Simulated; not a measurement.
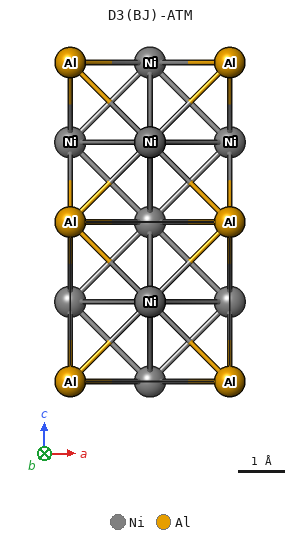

Solid AlNi3 (set up in Pm-3m), relaxed (cell and atoms) with several dispersion corrections. The picture shows the result with D3(BJ)-ATM. A ball-and-stick model of the cell of the calculation, repeated 1 × 1 × 2 with one cell outlined, seen along the b axis.

Computed with an electronic-structure code: PBE, built-in PAW. Settings: plane-wave cutoff 420 eV; k-point mesh 8 × 8 × 8; occupations fermi-dirac; smearing width 0.05 eV; collinear spin; cell and atoms relaxed; force threshold 0.01 eV/Å.

```
dispersion correction  volume (Å³/atom)  a (Å)
                   D4                 ?      ?
           D3(BJ)-ATM            11.023  3.533
                 none            11.346  3.567
               D3(BJ)            10.943  3.524
```

Q: Estimate the missing row from the others, and compare with the calculation.

A: With D4 the volume falls between D3(BJ) (10.943) and D3(BJ)-ATM (11.023). The calculation gives 10.986 Å³/atom (a = 3.529 Å). In order of volume: D3(BJ) < D4 < D3(BJ)-ATM < none; the spread is 3.7 %.

Whether another phase lies lower wasn't checked.

Limits of the set-up: only the magnetic order of this start and cell was tried (total moment 0.7 μB per cell).

Time and hardware: 4 timed runs behind this (inputs of 4 atoms) needed 19 to 29 s of wall time each, on 2 threads of Intel Xeon Platinum 8259CL (Skylake/Cascade Lake). For example: PBE+D3(BJ) cell relaxation, 19 s; PBE+D4 cell relaxation, 24 s; PBE cell relaxation, 29 s. The times give a sense of scale, and aren't a controlled comparison. The hosts were shared, and the program was a development build.
